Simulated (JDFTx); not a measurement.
# Li2S (Fm-3m) in JDFTx: settings compared, part 2 of 2

JDFTx 1.7.0 (patched build). The steps go on from the part before.

### 3 Relaxation of cell and atoms, PBE+D3(BJ)

Li2S.in reads:

```
include Li2S.lattice
coords-type Lattice
include Li2S.ionpos

ion-species pseudo/S.upf
ion-species pseudo/Li.upf
elec-cutoff 37 296
elec-ex-corr gga-PBE
van-der-waals D3BJ
kpoint-folding 8 8 8
elec-smearing Fermi 0.0018374661
elec-n-bands 11
electronic-SCF nIterations 100 energyDiffThreshold 1e-09
electronic-minimize nIterations 30 energyDiffThreshold 1e-7
forces-output-coords Cartesian
lattice-minimize nIterations 40 energyDiffThreshold 1e-6

dump-name run.$VAR
dump End Ecomponents EigStats BandEigs Kpoints Forces Stress ElecDensity Dtot KEdensity
```

Li2S.lattice reads:

```
lattice \
    0.0000000000     5.3753259615     5.3753259615 \
    5.3753259615     0.0000000000     5.3753259615 \
    5.3753259615     5.3753259615     0.0000000000
```

Li2S.ionpos reads:

```
ion S      0.0000000000     0.0000000000     0.0000000000 1
ion Li     0.7500000000     0.7500000000     0.7500000000 1
ion Li     0.2500000000     0.2500000000     0.2500000000 1
```

Potentials or basis: PseudoDojo-SR-PBE-0.5-standard with smoothed tails.

Command:

```bash
$ jdftx -c 1 -i Li2S.in -o Li2S.out
```

It took 4 min on 1 thread of Arm Neoverse V2, shared host; peak memory 0.13 GiB.

The run converged. Its results:

```yaml
Free_energy: -676.1058 eV
Relaxed_volume: 14.40 Å³/atom
Relaxed_cell: a = 3.938 Å, b = 3.938 Å, c = 3.938 Å, α = 60.00°, β = 60.00°, γ = 60.00°
Space_group_after_relaxing: Fm-3m (No. 225)
Energy_gained_by_relaxing: 8.2 meV/atom
Ionic_steps: 6
Pressure_after_relaxing: 0.0 GPa
Band_gap_on_the_k_mesh: 3.34 eV, indirect (least direct gap 4.62 eV)
Loewdin_charges: S -1.16; Li +0.65 e
```

The path:
| step | energy change (eV) | largest force (eV/Å) | pressure (GPa) | volume (Å³) |
| --- | --- | --- | --- | --- |
| 1 | 0.0000 | 0.0000 | -2.63 | 46.03 |
| 2 | -0.0087 | 0.0000 | -2.15 | 45.45 |
| 3 | -0.0245 | 0.0000 | 0.10 | 43.10 |
| 4 | -0.0245 | 0.0000 | 0.00 | 43.19 |
| 5 | -0.0245 | 0.0000 | 0.00 | 43.19 |
| 6 | -0.0245 | 0.0000 | 0.00 | 43.19 |

Final structure:
```cif
data_structure
_symmetry_space_group_name_H-M 'P 1'
_symmetry_Int_Tables_number 1
_cell_length_a 3.9383
_cell_length_b 3.9383
_cell_length_c 3.9383
_cell_angle_alpha 60.000
_cell_angle_beta 60.000
_cell_angle_gamma 60.000
_cell_volume 43.19
loop_
_atom_site_label
_atom_site_type_symbol
_atom_site_fract_x
_atom_site_fract_y
_atom_site_fract_z
_atom_site_occupancy
S1 S 0.00000 0.00000 0.00000 1
Li1 Li 0.75000 0.75000 0.75000 1
Li2 Li 0.25000 0.25000 0.25000 1
```

Levels at points of the mesh, in eV from the valence-band top:
```
           k point  band 2  band 3  band 4  band 5  band 6  band 7  band 8  band 9
(0.00, 0.00, 0.00)  -43.97  -11.21    0.00    0.00    0.00    4.62    6.25    6.25
(0.00, 0.00, 0.50)  -43.99  -10.72   -3.10   -0.56   -0.56    6.42    6.60    6.60
(0.00, 0.50, 0.50)  -43.98  -10.59   -2.31   -1.56   -1.56    3.34    7.25   11.60
```

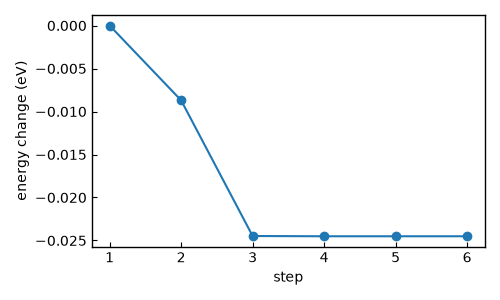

Energy along the run.

Axes a, b and c in the maps are those of the conventional cell.

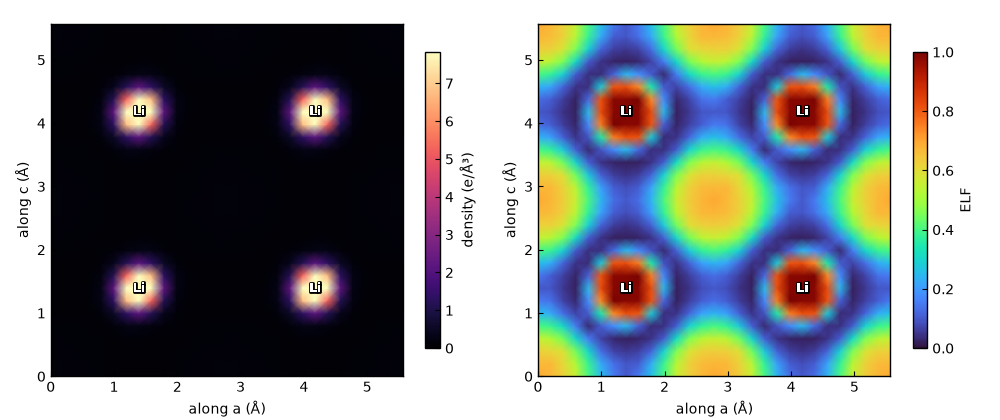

Density (left) and ELF (right) in the ac plane at y = 0.250 (fractional), which holds Li. Only atoms in the plane are labelled; the density scale stops at 7.83 e/Å³. Both are smooth PAW fields of the valence electrons: close to the nuclei they are not physical.

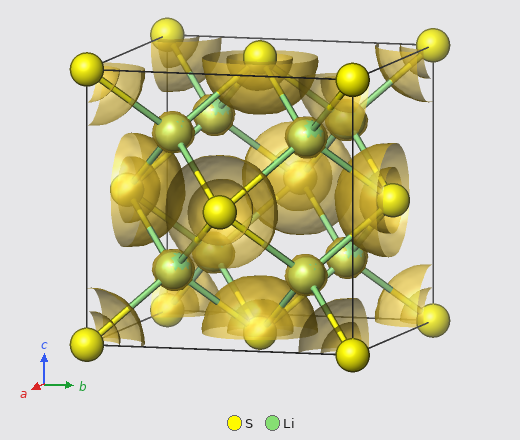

Surface of ELF = 0.81, just under the lower of the main maxima, in one cell; it is cut at the cell's faces.

The highest ELF values outside the cores: 0.87 in the shell around S, 0.9 Å from S.

Caveat: the plane waves are those of the starting cell, so after so large a change of volume the result is rough.

### 4 Relaxation of cell and atoms, PBEsol+D3(BJ)

Li2S.in: that of step 3 with these lines changed.

```diff
@@ -7,3 +7,3 @@
 elec-cutoff 37 296
-elec-ex-corr gga-PBE
+elec-ex-corr gga-PBEsol
 van-der-waals D3BJ
@@ -18,2 +18,2 @@
 dump-name run.$VAR
-dump End Ecomponents EigStats BandEigs Kpoints Forces Stress ElecDensity Dtot KEdensity
+dump End Ecomponents EigStats BandEigs Kpoints Forces Stress
```

Li2S.lattice is that of step 3.

Li2S.ionpos is that of step 3.

Potentials or basis: PseudoDojo-SR-PBEsol-0.4.1-standard with smoothed tails.

Command:

```bash
$ jdftx -c 1 -i Li2S.in -o Li2S.out
```

Run time: 4.3 min. Hardware: 1 thread of Arm Neoverse V2, shared host; peak memory 0.13 GiB.

The run converged. Its results:

| Item | Value |
| --- | --- |
| Free energy | -673.2038 eV |
| Relaxed volume | 14.21 Å³/atom |
| Relaxed cell | a = 3.921 Å, b = 3.921 Å, c = 3.921 Å, α = 60.00°, β = 60.00°, γ = 60.00° |
| Space group after relaxing | Fm-3m (No. 225) |
| Energy gained by relaxing | 11.8 meV/atom |
| Ionic steps | 6 |
| Pressure after relaxing | 0.0 GPa |
| Band gap on the k mesh | 3.16 eV, indirect (least direct gap 4.52 eV) |
| Loewdin charges | S -1.14; Li +0.65 e |

Step by step:
| step | energy change (eV) | largest force (eV/Å) | pressure (GPa) | volume (Å³) |
| --- | --- | --- | --- | --- |
| 1 | 0.0000 | 0.0000 | -3.14 | 46.03 |
| 2 | -0.0124 | 0.0000 | -2.59 | 45.34 |
| 3 | -0.0352 | 0.0000 | 0.17 | 42.49 |
| 4 | -0.0353 | 0.0000 | 0.00 | 42.64 |
| 5 | -0.0353 | 0.0000 | 0.00 | 42.64 |
| 6 | -0.0353 | 0.0000 | 0.00 | 42.64 |

Final structure:
```xyz
3
Lattice="0.0000 2.7728 2.7728 2.7728 0.0000 2.7728 2.7728 2.7728 0.0000" Properties=species:S:1:pos:R:3 pbc="T T T"
S     0.0000    0.0000    0.0000
Li    4.1592    4.1592    4.1592
Li    1.3864    1.3864    1.3864
```

Levels at points of the mesh, in eV from the valence-band top:
```
           k point  band 4  band 5  band 6  band 7  band 8  band 9
(0.00, 0.00, 0.00)    0.00    0.00    0.00    4.52    6.16    6.16
(0.00, 0.00, 0.50)   -3.20   -0.58   -0.58    6.37    6.50    6.50
(0.00, 0.50, 0.50)   -2.36   -1.61   -1.61    3.16    7.21   11.58
```

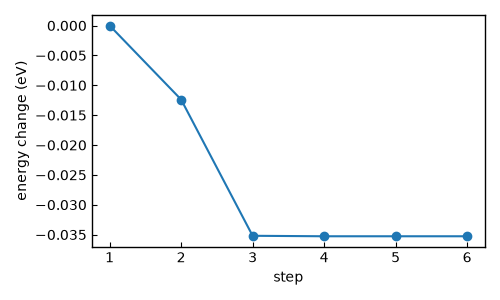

Energy along the run.

Caveat: the plane waves are those of the starting cell, so after so large a change of volume the result is rough.

### 5 The reference run

An earlier run on the cell as given: functional PBE; potentials or basis PseudoDojo-SR-PBE-0.5-standard; cutoff 1007 eV; density cutoff 8055 eV; k mesh 8 × 8 × 8; occupations fermi-dirac, width 0.05 eV; no spin polarisation.

- Pressure: 0.4 GPa
- Band gap on the k mesh: 3.39 eV, indirect (least direct gap 4.29 eV)
- Loewdin charges: S -1.15; Li +0.65 e

### 6 Summary

```csv
task,level,potentials or basis,cell,local potential set to -Z/r beyond,further solve for the empty bands,gap on the mesh (eV),pressure (GPa),V0 (Å³/atom)
relaxation of cell and atoms,BLYP,PseudoDojo-SR-PBE-0.5-standard with smoothed tails,relaxed,6 bohr,no,3.64,0.0,15.99
relaxation of cell and atoms,PBE+D3(BJ),PseudoDojo-SR-PBE-0.5-standard with smoothed tails,relaxed,6 bohr,no,3.34,0.0,14.40
relaxation of cell and atoms,PBEsol+D3(BJ),PseudoDojo-SR-PBEsol-0.4.1-standard with smoothed tails,relaxed,6 bohr,no,3.16,0.0,14.21
single point,PBE,PseudoDojo-SR-PBE-0.5-standard,as given,-,yes,3.39,0.4,-
```

Alike in all rows: no spin polarisation; k mesh 8 × 8 × 8; cutoff (eV) 1007; smearing fermi-dirac 0.05 eV.

Caveats: the plane waves are those of the starting cell, so after so large a change of volume the result is rough (some runs); the potentials were made for another functional, which shifts forces and pressure (some runs).

Absolute energies hang on the potentials; compare differences alone.
